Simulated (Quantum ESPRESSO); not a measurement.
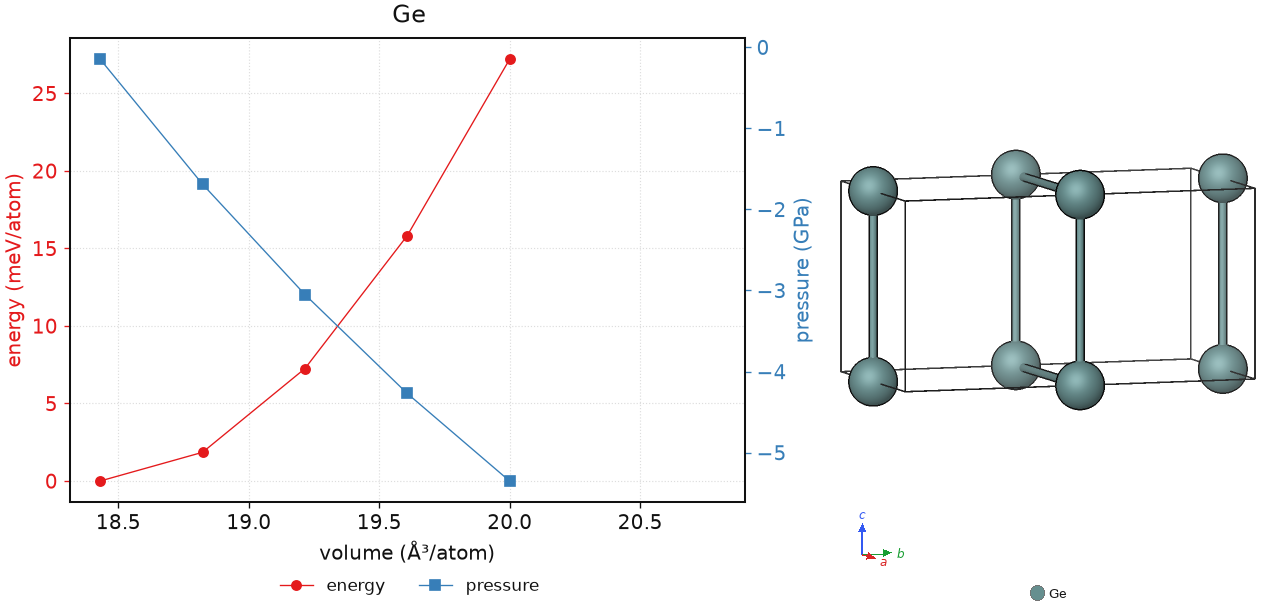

The figure shows the energy and pressure against volume for Ge, space group Cmmm (No. 65). The conventional cell is drawn beside the plot.

Cell as given: a = 2.952 Å, b = 2.952 Å, c = 2.698 Å, α = 90.00°, β = 90.00°, γ = 123.51°; 1 atom.

Computed with Quantum ESPRESSO 7.5: plane-wave DFT, no spin polarisation; energies at scaled volumes of the given cell, shape and fractions fixed, counted from the fit's minimum, third-order Birch-Murnaghan fit. Level: PBEsol.

- k mesh: 11×11×10
- occupations: Fermi–Dirac
- smearing width: 0.05 eV
- potentials: GBRV 1.5 PBEsol
- wave cutoff: 612.3 eV
- density cutoff: 4898 eV

The points at volume 20.39 Å³/atom and 20.78 Å³/atom are left out of the plot. What values does the calculation give there?

```json
{"volume (Å³/atom)": "20.39", "energy (meV/atom)": "41.06", "pressure (GPa)": "-6.31"}
{"volume (Å³/atom)": "20.78", "energy (meV/atom)": "57.16", "pressure (GPa)": "-7.16"}
```

Caveats: the fit and the printed pressures may not fully agree, or the minimum may lie near the end of the range; the atomic fractions, and in a volume scan the shape, are frozen while scaling, which makes layered, chain and framework solids too stiff.

Timing: the PBEsol equation of state behind this took 1.7 min of wall time on 2 MPI ranks of Intel Xeon Platinum 8488C (Sapphire Rapids). Launch command: `OMP_NUM_THREADS=1 mpirun -n 2 pw.x -nk 2 -in pw.in > pw.out`. The host was shared, so the time is rough.
